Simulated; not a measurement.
```
Ti Co
1.0
     0.00000    5.61255    5.61255
     5.61255    0.00000    5.61255
     5.61255    5.61255    0.00000
Ti Co
16 8
Direct
  0.62500 0.12500 0.12500
  0.12500 0.62500 0.12500
  0.12500 0.12500 0.62500
  0.12500 0.12500 0.12500
  0.31302 0.31302 0.68698
  0.68698 0.68698 0.31302
  0.31302 0.68698 0.31302
  0.68698 0.31302 0.68698
  0.68698 0.31302 0.31302
  0.31302 0.68698 0.68698
  0.93698 0.93698 0.56302
  0.56302 0.56302 0.93698
  0.93698 0.56302 0.93698
  0.56302 0.93698 0.56302
  0.56302 0.93698 0.93698
  0.93698 0.56302 0.56302
  0.97282 0.34239 0.34239
  0.34239 0.97282 0.34239
  0.34239 0.34239 0.97282
  0.34239 0.34239 0.34239
  0.27718 0.90761 0.90761
  0.90761 0.27718 0.90761
  0.90761 0.90761 0.27718
  0.90761 0.90761 0.90761
```

Space group Fd-3m; a structure from a database of computed crystals, not necessarily the ambient phase; computed without spin polarisation.

All numbers below come from DFT PBE, scalar-relativistic, plane waves, PAW.

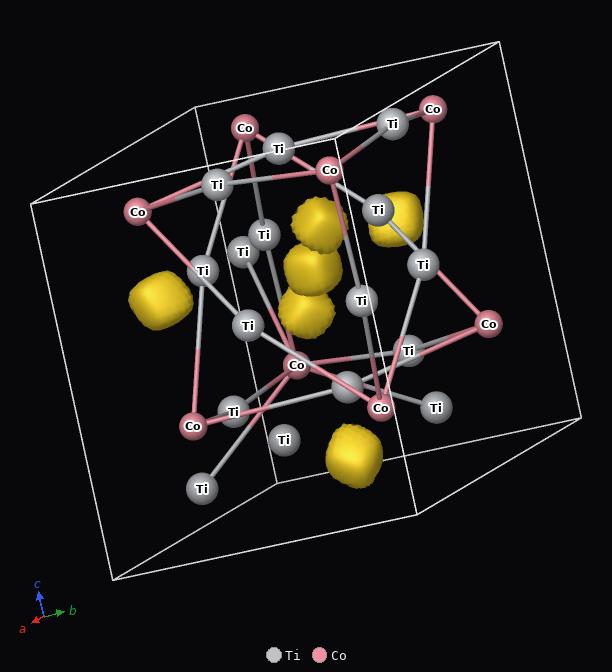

Ti2Co. Isosurface of the ELF at 0.65 (yellow), seen slightly off an axis. Core shells and regions of very low density are left out. Sticks mark near contacts.

In a PAW calculation such maps are meaningful between the atoms, not at the nuclei.

What do the ELF domains correspond to?

Answer. The ELF exceeds this value in six pockets between the atoms, centred on no nucleus (multi-centre or interstitial), counted in one cell of 24 atoms. Any copies at cell faces, edges or corners count once. Along the contacts the grid gives the following. Ti–Co (2.49 Å): the ELF is about 0.25 at the midpoint (no localised pair shows between them).

Metal or insulator at this level of theory?

Answer. It has no gap at the Fermi level at this level of theory.

Timing: the PBE cell relaxation behind this (24 atoms in its input) took 84 s of wall time on 8 threads of Arm Neoverse V1, with a peak memory of 3.2 GiB. Command: `dft run input.yaml --threads 8 --pin off --max-ram 22528MiB --backend cpu --events-out ev --progress --plain --runs-dir out`. The host was shared with other jobs. The program was a development build.
